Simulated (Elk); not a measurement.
## AlAs: 7 runs along one coordinate

System: AlAs (F-43m, 2 atoms in the cell).
Method: Kohn-Sham DFT of a periodic cell, LDA, APW+lo converged, no spin polarisation (Elk 11.2.3 (patched build)).

The 7 runs differ only in the geometry, by an even scaling of the cell at fixed fractional positions. The structure derives from an entry of the Crystallography Open Database.

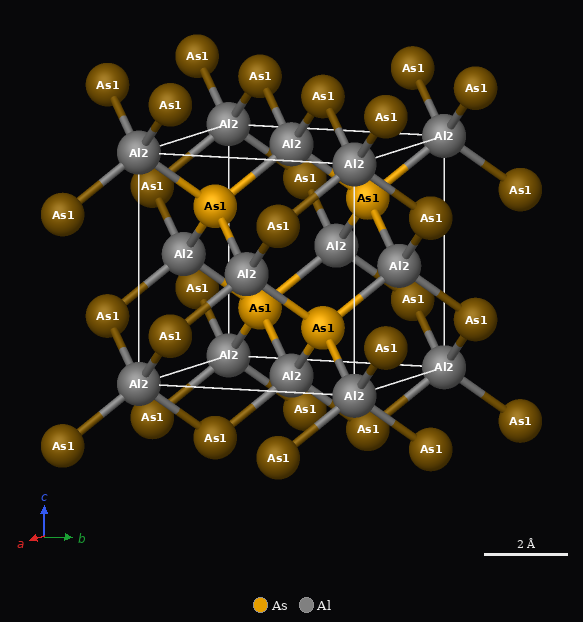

Figure 1. The structure of run 4 (ball-and-stick view of the cell 4 times as large as that of the calculation, set on its symmetry axes, seen slightly off an axis; neighbours outside the cell are drawn fainter; atoms are numbered from 1 in the order of the input). An atom can appear more than once, as a periodic image.

## The input (elk.in) of run 4
```
tasks
  0

xctype
  3

rgkmax
  10.0

gmaxvr
  20.0

lmaxapw
  10

lmaxo
  8

nrmtscf
  1.5

nxlo
  2

lorbcnd
  .true.

nempty
  8

epspot
  1e-06

epsengy
  1e-05

maxscl
  120

stype
  3

swidth
  0.001837466

tforce
  .true.

sppath
  './'

avec
  0.00000000000 5.34868082314 5.34868082314
  5.34868082314 0.00000000000 5.34868082314
  5.34868082314 5.34868082314 0.00000000000

atoms
  2
  'As.in'
  1
  0.7500000000 0.7500000000 0.7500000000   0.000 0.000 0.000
  'Al.in'
  1
  0.0000000000 0.0000000000 0.0000000000   0.000 0.000 0.000

ngridk
  8 8 8
```

## Species file As.in of run 4
```
 'As'                                       : spsymb
 'arsenic'                                  : spname
  -33.0000                                  : spzn
   136573.7220                              : spmass
  0.348155E-06    2.2600    44.7786    500    : rminsp, rmt, rmaxsp, nrmt
  12                                        : nstsp
   1   0   1   2.00000  T                   : nsp, lsp, ksp, occsp, spcore
   2   0   1   2.00000  T
   2   1   1   2.00000  T
   2   1   2   4.00000  T
   3   0   1   2.00000  T
   3   1   1   2.00000  T
   3   1   2   4.00000  T
   3   2   2   4.00000  F
   3   2   3   6.00000  F
   4   0   1   2.00000  F
   4   1   1   1.00000  F
   4   1   2   2.00000  F
   1                                        : apword
    0.1500   0  F                           : apwe0, apwdm, apwve
   0                                        : nlx
   5                                        : nlorb
   0   2                                    : lorbl, lorbord
    0.1500   0  F                           : lorbe0, lorbdm, lorbve
    0.1500   1  F
   1   2                                    : lorbl, lorbord
    0.1500   0  F                           : lorbe0, lorbdm, lorbve
    0.1500   1  F
   2   2                                    : lorbl, lorbord
    0.1500   0  F                           : lorbe0, lorbdm, lorbve
    0.1500   1  F
   2   2                                    : lorbl, lorbord
    0.1500   0  F                           : lorbe0, lorbdm, lorbve
   -1.4917   0  T
   0   2                                    : lorbl, lorbord
    0.1500   0  F                           : lorbe0, lorbdm, lorbve
   -0.5401   0  T
```

## Species file Al.in of run 4
```
 'Al'                                       : spsymb
 'aluminium'                                : spname
  -13.0000                                  : spzn
   49184.33496                              : spmass
  0.554700E-06    2.0700    55.3437    400    : rminsp, rmt, rmaxsp, nrmt
   6                                        : nstsp
   1   0   1   2.00000  T                   : nsp, lsp, ksp, occsp, spcore
   2   0   1   2.00000  T
   2   1   1   2.00000  F
   2   1   2   4.00000  F
   3   0   1   2.00000  F
   3   1   1   1.00000  F
   1                                        : apword
    0.1500   0  F                           : apwe0, apwdm, apwve
   0                                        : nlx
  4    : nlorb
   0   2                                    : lorbl, lorbord
    0.1500   0  F                           : lorbe0, lorbdm, lorbve
    0.1500   1  F
   1   2                                    : lorbl, lorbord
    0.1500   0  F                           : lorbe0, lorbdm, lorbve
    0.1500   1  F
   1   2                                    : lorbl, lorbord
    0.1500   0  F                           : lorbe0, lorbdm, lorbve
   -2.5562   0  T
   2   2
    0.3000   0  F
    0.3000   1  F
```

Command:
```bash
OMP_NUM_THREADS=2 elk
```

Lattice vectors (Å) and fractional positions of run 4:
```
   0.000000    2.830400    2.830400
   2.830400    0.000000    2.830400
   2.830400    2.830400    0.000000
As  0.750000  0.750000  0.750000
Al  0.000000  0.000000  0.000000
```

Run 5 differs from it as follows:
```diff
-  0.00000000000 5.34868082314 5.34868082314
-  5.34868082314 0.00000000000 5.34868082314
-  5.34868082314 5.34868082314 0.00000000000
+  0.00000000000 5.38410358269 5.38410358269
+  5.38410358269 0.00000000000 5.38410358269
+  5.38410358269 5.38410358269 0.00000000000
```

## Results, with one run withheld

| run | volume per atom (Å³) | free energy per atom, from the lowest run given (meV) | gap on the mesh (eV) |
| --- | --- | --- | --- |
| 1 | 21.314 | 11.00 | 1.24 |
| 2 | 21.768 | 3.04 | 1.28 |
| 3 | 22.221 | 0.00 | 1.32 |
| 4 | 22.675 | 1.39 | 1.35 |
| 5 | 23.128 | ? | ? |
| 6 | 23.582 | 15.69 | 1.41 |
| 7 | 24.035 | 27.82 | 1.40 |

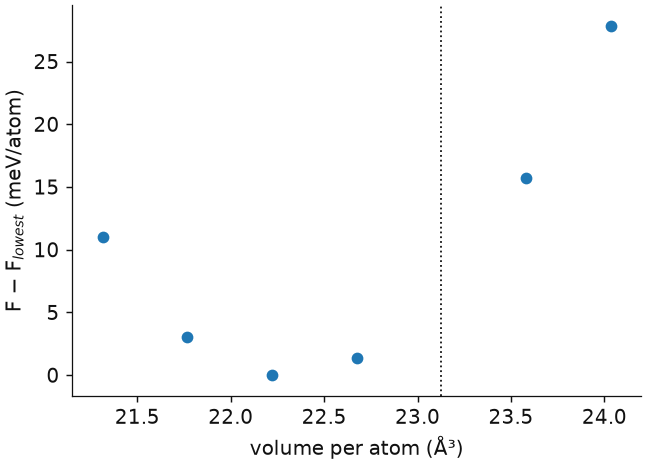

Figure 2. Free energy per atom of the runs given; the dotted line marks run 5.

Estimate the energy of run 5 from the others.

A cubic polynomial in V^(−2/3) (the Birch–Murnaghan form), fitted to the 6 runs given, misses them by under 0.01 meV per atom. With x = V^(−2/3) − 0.12523 Å⁻², it reads F = 0.67329 − 1472.7 x + 7.3824e+05 x² + 7.3194e+05 x³ (meV per atom). At run 5 it gives 6.74 meV per atom, and the run itself gives 6.75. The fit has its minimum at 22.299 Å³ per atom, where V d²F/dV² gives 75.3 GPa: the bulk modulus at this level, since symmetry fixes the shape and the positions. The gap on the mesh lies between 1.24 eV (run 1) and 1.41 eV (run 6); run 5 has 1.38 eV. These are gaps of this functional on this mesh, which can miss the band edges; they aren't the measured gap.

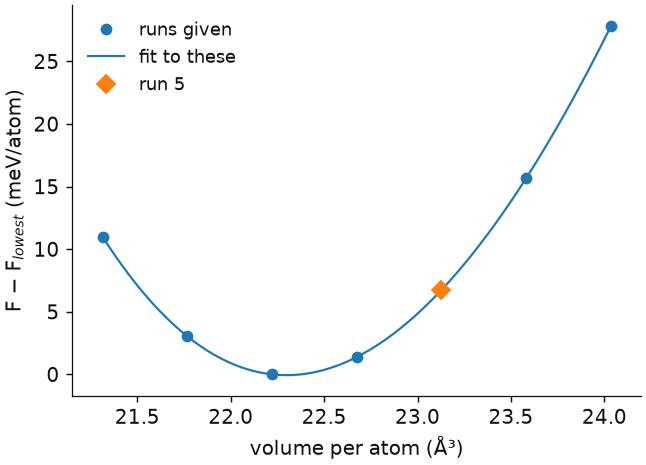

Figure 3. The fit and the withheld run.

## End of the output (run 5)
```
[...]
 core                        :    22.00000000
 valence                     :    24.00000000
 interstitial                :    3.741747341
 muffin-tins (core leakage)
  species : 1 (As)
   atom 1                    :    31.26082582     (  0.3461093962E-03)
  species : 2 (Al)
   atom 1                    :    10.99742684     (  0.9795967475E-03)
 total in muffin-tins        :    42.25825266
 total calculated charge     :    45.99870323
 total charge                :    46.00000000
 error                       :   0.1296770613E-02

┌──────────────────────────────┐
│ Self-consistent loop stopped │
└──────────────────────────────┘

Warning : core states of species 1 leak from the muffin-tin :   0.3461093962E-03

Warning : core states of species 2 leak from the muffin-tin :   0.9795967475E-03

Wrote STATE.OUT

Forces :
 species :    1 (As)
  atom :    1
   Hellmann-Feynman          :     0.00000000    0.00000000   -0.00000000
   IBS                       :     0.00000000   -0.00000000    0.00000000
   total force               :     0.00000000   -0.00000000   -0.00000000
   total magnitude           :     0.00000000
 species :    2 (Al)
  atom :    1
   Hellmann-Feynman          :    -0.00000000   -0.00000000    0.00000000
   IBS                       :     0.00000000    0.00000000   -0.00000000
   total force               :     0.00000000    0.00000000    0.00000000
   total magnitude           :     0.00000000
```

Warnings of the run: core states of species 1 leak from the muffin-tin; core states of species 2 leak from the muffin-tin.

Time and hardware: 7 timed runs behind this (LDA equation of state; inputs of 2 atoms) needed 2.3 to 2.7 min of wall time each (median 2.6 min), on 2 threads of Arm Neoverse V2. The hosts were shared, so the times are rough.
